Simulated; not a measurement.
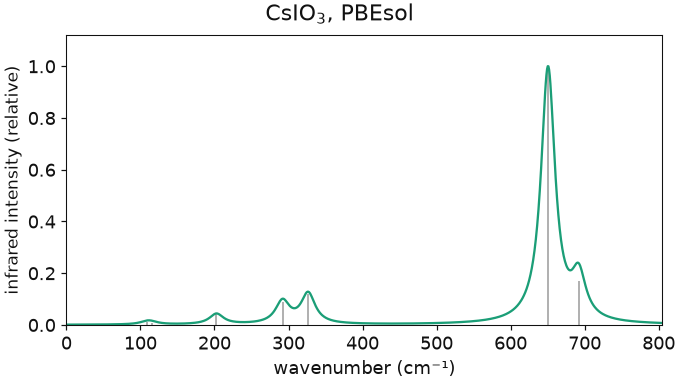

Plotted: infrared spectrum of the zone-centre phonons for CsIO₃, space group R3m (No. 160). Lines are broadened by Lorentzians of 23 cm⁻¹ full width; the spectrum is scaled to its strongest line. These are zero-field (TO) frequencies; inactive modes don't show.

Starting cell:
```yaml
crystal:
  lattice:
    - [3.11123, 1.79627, 2.51071]
    - [-3.11123, 1.79627, 2.51071]
    - [0.00000, -3.59254, 2.51071]
  atoms:
    - { symbol: Cs, position: [0.31146, 0.31146, 0.31146] }
    - { symbol: I, position: [0.79590, 0.79590, 0.79590] }
    - { symbol: O, position: [0.82503, 0.37979, 0.82503] }
    - { symbol: O, position: [0.82503, 0.82503, 0.37979] }
    - { symbol: O, position: [0.37979, 0.82503, 0.82503] }
```

Computed with an electronic-structure code: infrared-active and silent optical phonons at the zone centre of an insulator with atoms at rest in the given cell, intensity summed over the level, zero macroscopic field, imaginary frequencies are negative; PAW. Level: PBEsol, no spin polarisation.

- wave cutoff: 420 eV
- k mesh: 6×6×6
- occupations: fixed
- pressure: 6 GPa

This calculation gives: strongest infrared line 650.5 cm⁻¹ and highest clear line 692.0 cm⁻¹.

Now the cell is expanded by 14.4 % in volume, to 19.27 Å³/atom. Predict the effect.

The strongest infrared line rises from 650.5 to 691.5 cm⁻¹ (+6.3 %) and the highest clear line rises from 692.0 to 722.9 cm⁻¹ (+4.5 %). The shift of the strongest infrared line amounts to a Grüneisen parameter of −0.45.

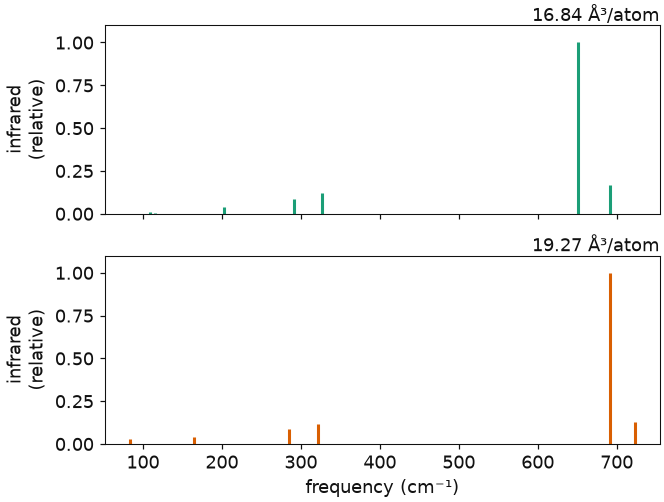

The two results together.

For 16.84 Å³/atom, limits of the calculation: response not fully shown to be converged on the k mesh.

Of two timed runs behind this (PBEsol phonon), the shorter took 3.2 min of wall time and the longer 3.3 min, on 2 threads (processor not recorded). The program was a development build.
